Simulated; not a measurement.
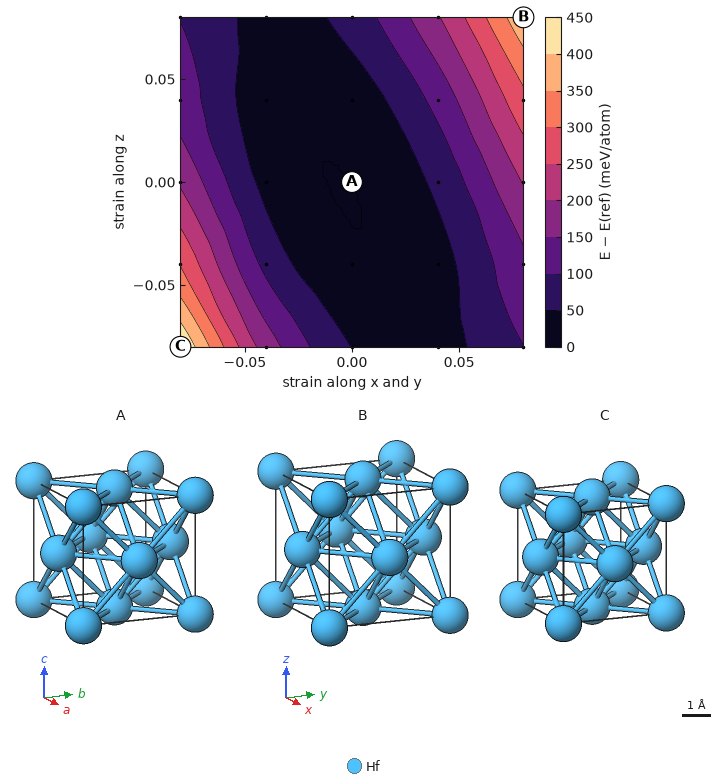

A scan of crystalline Hf (Fm-3m): the cell is strained equally along x and y and separately along z, with the atoms kept at their fractional coordinates. x, y and z are the Cartesian axes of the input. The map is interpolated between the computed points (dots). The lettered frames are marked on it. The picture is a ball-and-stick view of the conventional cell (4 times the calculation's cell), seen slightly off an axis. Lengths and directions refer to the drawn axes.

Theory: DFT PBEsol, scalar-relativistic, plane waves, PAW. Settings: plane-wave cutoff 420 eV; k-point mesh 18 × 18 × 18; occupations gaussian; smearing width 0.15 eV; no spin polarisation. Energies (free energies at the smearing named) are counted from the cell as listed in its source, which wasn't relaxed.

Q: Where is the lowest point of the map, and what else does it tell?

A: In pairs of (strain along x and y; strain along z): the lowest computed point lies at (0.000, 0.000) (0 meV/atom), the highest at (−0.080, −0.080) (448 meV/atom). The valley is tilted: raising the in-plane strain is made harder by raising the strain along z. Over the ranges scanned the energy rises more along the first axis, the in-plane strain. The pressure runs from −17.5 GPa at (0.080, 0.080) to 38.0 GPa at (−0.080, −0.080). The frames lie at A (0.000, 0.000): 0 meV/atom, B (0.080, 0.080): 389 meV/atom, C (−0.080, −0.080): 448 meV/atom.

Time and hardware: 25 of the runs behind this (PBEsol single point) took 2.6 to 12 s of wall time each (median 7.1 s), on one thread of Arm Neoverse V2. Launch command: `dft run input.yaml --threads 1 --pin off --max-ram 2560MiB --backend cpu --events-out ev --progress --plain --runs-dir out`. The hosts were shared with other jobs. The program was a development build.
